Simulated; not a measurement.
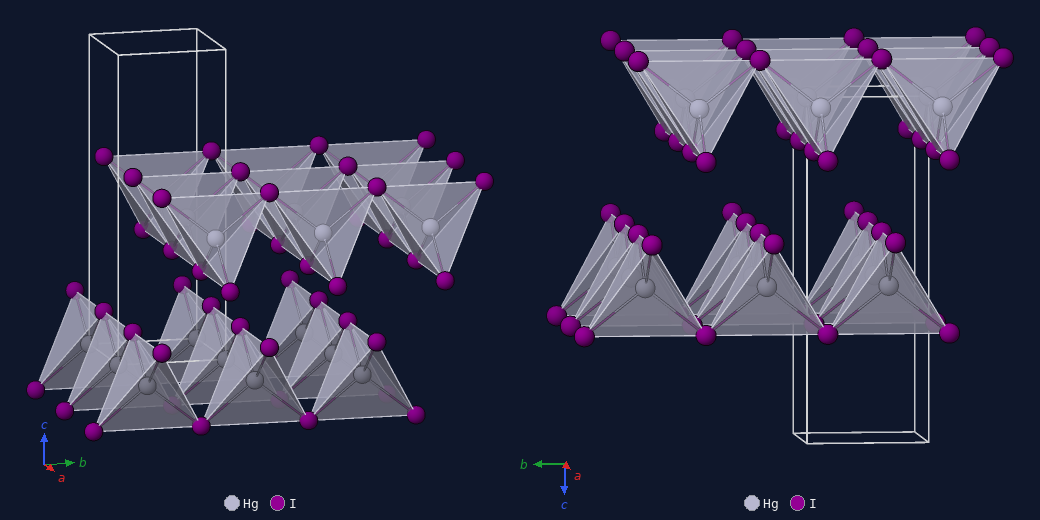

Polyhedra are drawn about Hg (bonds: Hg–I below 3.1 Å); other atoms are plain spheres. Two views of the same piece.

HgI₂ (space group P4_2/nmc, No. 137). Coordinates: a calculation's input that goes back to an entry of the Crystallography Open Database (an earlier step may have relaxed or displaced it).

What figure surrounds each Hg atom, and what does it share with the other drawn polyhedra?

Hg: HgI4 tetrahedron, sharing corners with four neighbours.

What is the connectivity of the polyhedra: isolated, groups, chains, layers or framework?

They form layers of corner-sharing tetrahedra parallel to (001).

How far apart are the centres of linked polyhedra?

Centre to centre across a shared corner: 4.36 Å.

Cost: the PBE+D3(BJ) single point behind this (18 atoms in its input) needed 6.1 s on 4 threads (processor not recorded). The program was a development build.
